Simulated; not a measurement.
AlGaN2: several calculations on one system

## 1. Relaxation

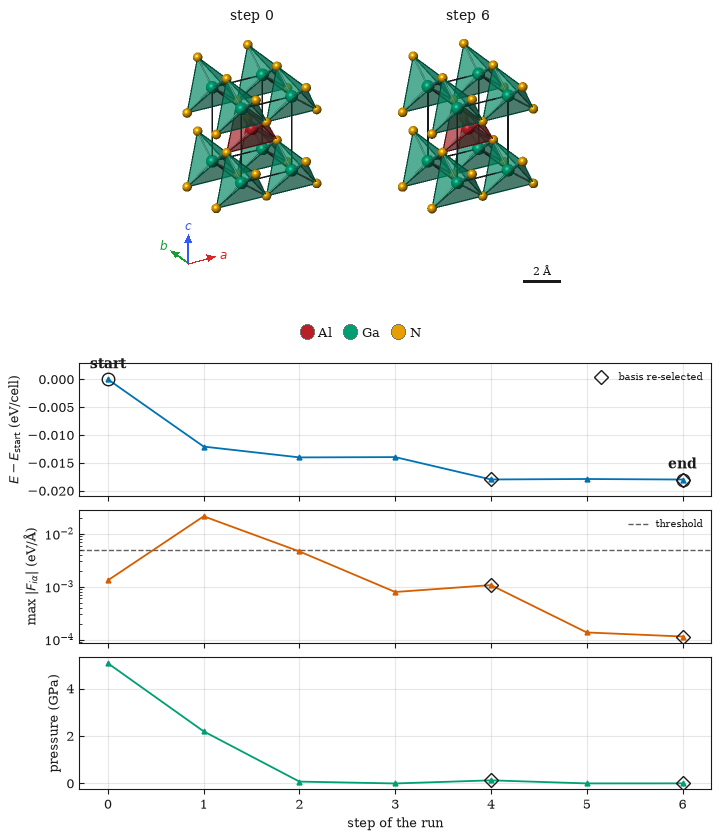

First and last geometry of a relaxation of solid AlGaN2 (set up in P-4m2), with the history of the run. The picture is a polyhedral view of the cell of the calculation, seen from a free direction.

Level of theory: DFT PBE, scalar-relativistic, plane waves, PAW. (plane-wave cutoff 420 eV; k-point mesh 8 × 8 × 6; occupations gaussian; smearing width 0.02 eV; no spin polarisation; cell and atoms relaxed; force threshold 0.005 eV/Å; at most 80 steps)

> What do the curves and the structures tell?

It converged. The energy falls by 18.0 meV per cell of the calculation in 4 accepted moves (6 points after the start). Largest force component: 0.0013 eV/Å at the start, 0.00011 eV/Å at the end. The pressure goes from 5.07 to 0.00 GPa. The SCF was repeated twice at an unchanged geometry on a basis and grid sized afresh for the cell, which shifted the energy by 4.0 meV per cell of the calculation at most. The atoms keep their places relative to the cell (all moves are under 0.005 Å). Cell: a = b 3.141 → 3.168 Å (+0.9 %), c 4.424 → 4.463 Å (+0.9 %). Volume +2.7 %. Near-neighbour distances that change, for instance: Ga–N 1.951 → 1.968 Å, Al–N 1.891 → 1.908 Å. The space group stays P-4m2 (No. 115).

## 2. Relaxation

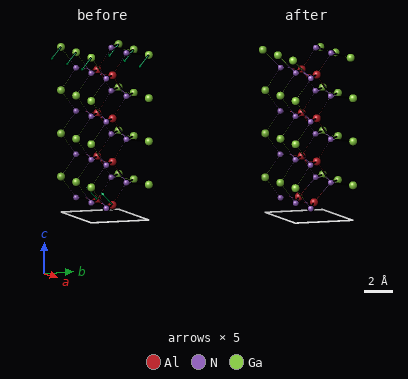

The structure of a slab of composition AlGaN2 (cut from the P-4m2 phase) before (left) and after (right) a relaxation, at one scale. The green arrows give the displacements, magnified 5 times.

The picture is a ball-and-stick view of the 2 × 1 repeat of the cell, outlined in the plane, without the vacuum (origin shifted), seen slightly off an axis.

Case: (1 0 0) slab, atoms relaxed. The slab is the (1 0 0) face of AlGaN2.

Level of theory: DFT PBEsol, scalar-relativistic, plane waves, PAW. Settings: plane-wave cutoff 420 eV; k-point mesh 8 × 6 × 1; occupations gaussian; smearing width 0.05 eV; no spin polarisation; dipole correction; atoms relaxed in a fixed cell; force threshold 0.02 eV/Å; at most 60 steps.

What changed between the two?

An Al atom moves most relative to the layer's centre: 0.28 Å at 43° to the normal (+c side). By element the largest moves are Al 0.28 Å, Ga 0.26 Å, N 0.05 Å. The lattice vectors keep their values. Some distances before and after: Ga–N 1.948 → 1.835 Å, Al–N 1.895 → 1.793 Å, Ga–N 1.948 → 1.988 Å, Al–N 1.895 → 1.927 Å. Bond angles that change, for instance: N–Al–N 112.0° → 122.4°, Al–N–Al 112.0° → 122.4°, Ga–N–Ga 107.5° → 117.8°. After 5 geometry steps the energy has fallen by 0.933 eV per cell of the calculation. Largest force component: 2.5 eV/Å at the start, 0.012 eV/Å at the end.

## 3. A change

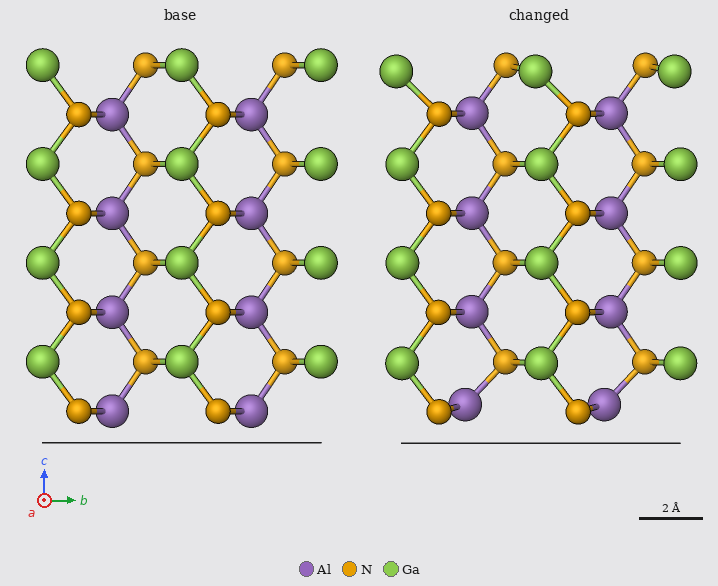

Left: a (1 0 0) slab of AlGaN$_{2}$ as cut from the relaxed bulk. Right: the same structure after one change, at the same scale. The picture is a ball-and-stick view of the 2 × 2 repeat of the cell, outlined in the plane, without the vacuum, seen along the a axis.

These are results of DFT PBEsol, scalar-relativistic, plane waves, PAW, not measurements. Set-up: plane-wave cutoff 420 eV; occupations gaussian; no spin polarisation. The k-mesh is chosen for each cell (8×8×6, 8×6×1). Smearing widths differ between the runs.

The atoms of the slab are relaxed at the bulk's in-plane cell.

And its effect?

The surface energy (mean of the two faces) falls from 2.73 to 2.19 J/m². The top spacing, between the GaN and AlN planes, goes from 1.57 to 1.44 Å (−8.4 %), the bottom one (AlN to GaN) from 1.57 to 1.45 Å (−7.7 %). The top plane rumples by 0.20 Å. The cell stays as it was. The largest move relative to the layer's centre is that of an Al atom, 0.28 Å at 43° to the normal (+c side). Largest moves by element: Al 0.28 Å, Ga 0.26 Å, N 0.05 Å. Near-neighbour distances before and after: Ga–N 1.948 → 1.835 to 1.988 Å, Al–N 1.895 → 1.793 to 1.927 Å.

Wall time of the runs, where recorded: PBE cell relaxation (4 atoms), 29 s on one thread; PBEsol single point (2 runs, 4 to 16 atoms), 3.3 to 64 s each on 1 to 2 threads; PBEsol relaxation (16 atoms), 5 min on 2 threads. They ran on various AMD EPYC, Arm Neoverse and Intel Xeon processors. Launch command of the longest: `dft run input.yaml --threads 2 --pin off --max-ram 5120MiB --backend cpu --events-out ev --progress --plain --runs-dir out`. This isn't a like-for-like benchmark. The hosts were shared, so the times are rough. The program was a development build.
